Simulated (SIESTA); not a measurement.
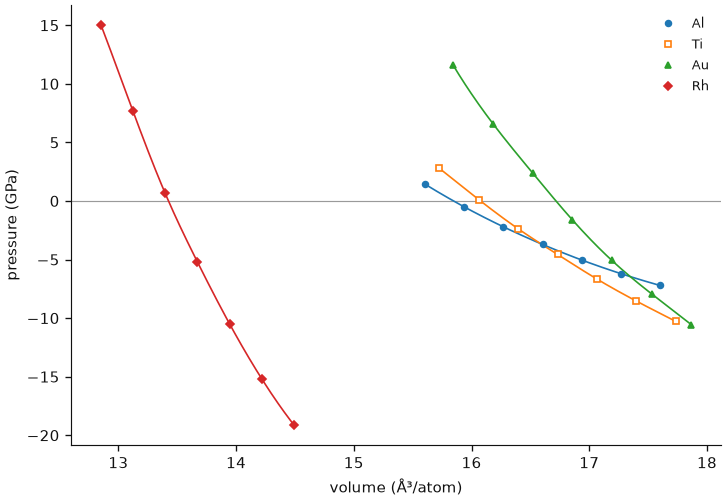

Figure. Pressure against volume, with one curve for each element, for Al, Au, Rh and Ti (all in space group Fm-3m (No. 225)).

Settings that differ: Al: k mesh 11×11×11; Ti: k mesh 11×11×11; Au: k mesh 11×11×11; Rh: k mesh 12×12×12.

The fitted equilibrium volumes, smallest first, are Rh 13.431, Al 15.846, Ti 16.075, Au 16.713 Å³/atom. The fitted bulk moduli, smallest first, are Al 89.7, Ti 122.3, Au 189.0, Rh 307.0 GPa. For Al, the pressure falls from 1.43 GPa at volume 15.61 Å³/atom to −7.20 GPa at 17.60 Å³/atom, and changes sign near 15.85 Å³/atom. For Ti, the pressure falls from 2.79 GPa at volume 15.73 Å³/atom to −10.27 GPa at 17.73 Å³/atom, and changes sign near 16.08 Å³/atom. For Au, the pressure falls from 11.60 GPa at volume 15.84 Å³/atom to −10.55 GPa at 17.87 Å³/atom, and changes sign near 16.72 Å³/atom.

Calculation (SIESTA 5.4.2): DFT in numerical atomic orbitals with pseudopotentials, no spin polarisation; energies at scaled volumes of the given cell, shape and fractions fixed, counted from the fit's minimum, third-order Birch-Murnaghan fit. Level: LDA.

occupations Fermi–Dirac; smearing width 0.05 eV; potentials PseudoDojo 0.4 standard, converted to PSML, two zetas on semicore shells.

Note: mulliken charges mean little with such far-reaching orbitals; short basis over semicore shells (Au); spin-orbit coupling left out, heavy elements (Au).

Time and hardware: 4 timed runs behind this (LDA equation of state) took 1.7 to 4.3 min of wall time each, on one thread of Arm Neoverse V1 or Arm Neoverse V2. The hosts were shared with other jobs.
